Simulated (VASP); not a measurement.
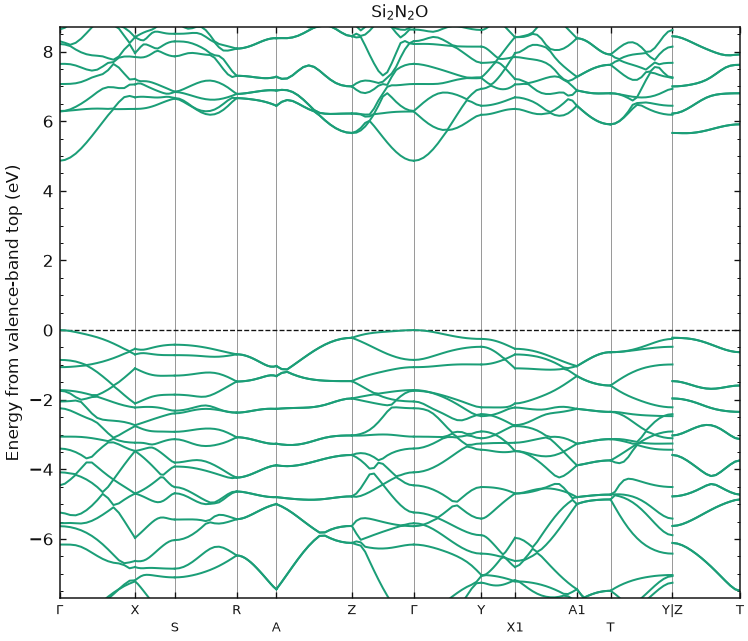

Band structure. Energies are counted from the top of the valence band.

System: Si2N2O, space group Cmc2_1, 10 atoms in the primitive cell; a = 5.25 Å, b = 5.25 Å, c = 4.87 Å, α = 90.00°, β = 90.00°, γ = 63.45°.

Computed with VASP 6.6.1: LDA, VASP PAW LDA potentials, release 64 (Si, N, O), no spin polarisation, no spin-orbit coupling, 8×8×8 k mesh, 450 eV cutoff, Gaussian smearing of 0.02 eV.

Question: Is there a gap? Give its size, its kind and where the band edges lie.

Answer: The bands leave a gap. The gap along this path is 4.86 eV and direct: both edges lie at Γ.

Question: How many bands meet at the valence-band top?

Answer: The top valence level at Γ is a single band, not degenerate (spin aside).

LDA, GGA and most meta-GGA functionals understate gaps. The cell comes from a database of computed structures, and whether it is the stable form of this composition wasn't checked. The cell was derived from a database entry in an earlier step, so it needn't be the measured one. In reduced coordinates of the cell that was run, X is (0.346, −0.346, 0), S is (0, −0.5, 0), R is (0, −0.5, −0.5), A is (0.346, −0.346, −0.5), Z is (0, 0, −0.5), Y is (−0.5, −0.5, 0), X1 is (−0.346, −0.654, 0), A1 is (−0.346, −0.654, −0.5) and T is (−0.5, −0.5, −0.5).

Run time: the LDA band structure behind this (10 atoms in its input) needed 2.1 min on 4 MPI ranks of Intel Xeon Platinum 8488C (Sapphire Rapids). Launch command: `mpirun -np 4 vasp_std > vasp.out`. The host was shared with other jobs, which can slow a run.
